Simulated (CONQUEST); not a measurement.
**Energy of Al along an even scaling of the cell**

System: Al (4 atoms in the cell).
Method: Kohn-Sham DFT of a periodic cell, PBE, PseudoDojo NC PBE, no spin polarisation (CONQUEST 1.3).

The 7 runs differ only in the geometry, by an even scaling of the cell at fixed fractional positions. The structure derives from a Materials Project entry.

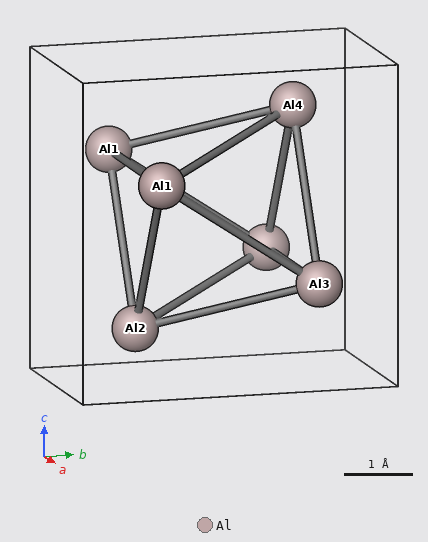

Figure 1. The structure of run 4 (ball-and-stick view of the cell of the calculation, seen slightly off an axis; atoms are numbered from 1 in the order of the input).

## Input of run 4
```
IO.Title Al
IO.Coordinates coords.dat
IO.FractionalAtomicCoords T
IO.Iprint 2
IO.Iprint_init 1
General.NumberOfSpecies 1
General.PseudopotentialType hamann
AtomMove.TypeOfRun static
AtomMove.FullStress T
Grid.PointsAlongX 32
Grid.PointsAlongY 48
Grid.PointsAlongZ 48
DM.SolutionMethod diagon
Diag.MPMesh T
Diag.GammaCentred T
Diag.MPMeshX 9
Diag.MPMeshY 6
Diag.MPMeshZ 6
Diag.kT 0.00183747
minE.SCTolerance 1e-6
SC.MaxIters 100
IO.AtomChargeOutput T
%block ChemicalSpeciesLabel
1 26.980 Al
%endblock
```

Command:
```bash
Conquest
```

Lattice vectors (Å) and fractional positions of run 4:
```
   2.812455    0.000000    0.000000
   0.000000    4.866850    0.000000
   0.000000    0.000000    4.871316
Al  0.000000  0.250000  0.666667
Al  0.500000  0.250000  0.166667
Al  0.000000  0.750000  0.333333
Al  0.500000  0.750000  0.833333
```

Run 2 has the same physical settings and fractional positions; its lattice vectors (Å) are:
```
   2.774445    0.000000    0.000000
   0.000000    4.801074    0.000000
   0.000000    0.000000    4.805479
```

## Results, with one run withheld

```tsv
run	volume per atom (Å³)	free energy per atom, from the lowest run given (meV)	pressure (GPa)
1	15.669	22.40	6.07
2	16.003	?	?
3	16.336	4.36	2.44
4	16.669	0.69	1.02
5	17.003	0.00	−0.32
6	17.336	2.06	−1.54
7	17.670	6.47	−2.74
```

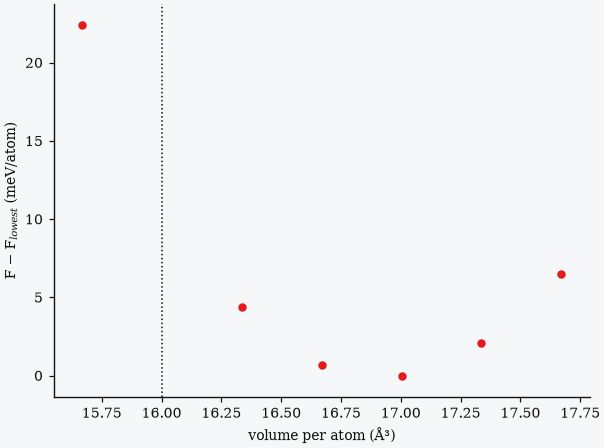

Figure 2. Free energy per atom of the runs given; the dotted line marks run 2.

What should run 2 give?

A cubic polynomial in V^(−2/3) (the Birch–Murnaghan form), fitted to the 6 runs given, misses them by at most 0.02 meV per atom. With x = V^(−2/3) − 0.15270 Å⁻², it reads F = 0.21788 + 649.16 x + 3.5177e+05 x² + 1.1643e+06 x³ (meV per atom). At run 2 it gives 11.45 meV per atom, and the run itself gives 11.54. The slope of the fit gives a pressure −dF/dV of 4.29 GPa there, and the run prints 4.38 GPa. The two needn't agree exactly: the fit is approximate, and the printed stress carries an error of its own. The fit has its minimum at 16.913 Å³ per atom, where V d²F/dV² gives 67.6 GPa. Cell shape and fractional positions are held, so this is the stiffness under even scaling; the relaxed bulk modulus wasn't computed.

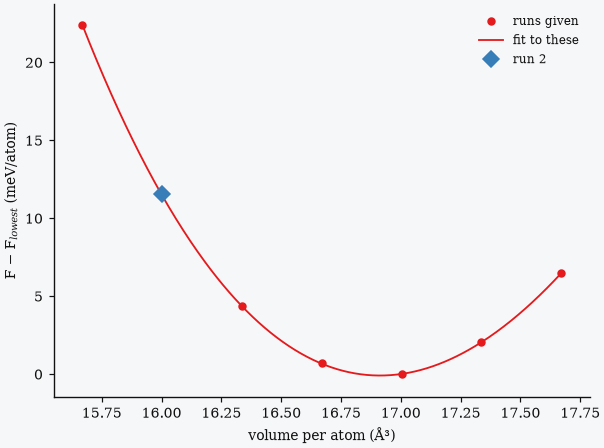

Figure 3. The fit and the withheld run.

## Some lines of the output (run 2)
```
[...]
          DFT Total Energy                 :        -9.242004991113262 Ha
          Free Energy (E-TS)               :        -9.243097024092178 Ha
          DFT Total Energy                 :        -9.242060744110844 Ha
          Free Energy (E-TS)               :        -9.242669676038004 Ha
          DFT Total Energy                 :        -9.242083727929483 Ha
          Free Energy (E-TS)               :        -9.242669399908026 Ha
          DFT Total Energy                 :        -9.242082900386555 Ha
          Free Energy (E-TS)               :        -9.242669753095640 Ha
          DFT Total Energy                 :        -9.242083328292271 Ha
          Free Energy (E-TS)               :        -9.242669114678119 Ha
          DFT Total Energy                 :        -9.242082685029688 Ha
      | Free Energy as E-TS      =        -9.242669114678119 Ha
      |* DFT total energy        =        -9.242082685029688 Ha
    force: Average pressure:      4.38230010 GPa
```

Notes: With a small basis of atomic orbitals these values can differ much from converged plane-wave results.

Cost: 7 timed runs behind this (PBE equation of state) needed 55 to 65 s of wall time each (median 56 s), on one thread of Intel Xeon 6975P-C (Granite Rapids). The hosts were shared, so the times are rough.
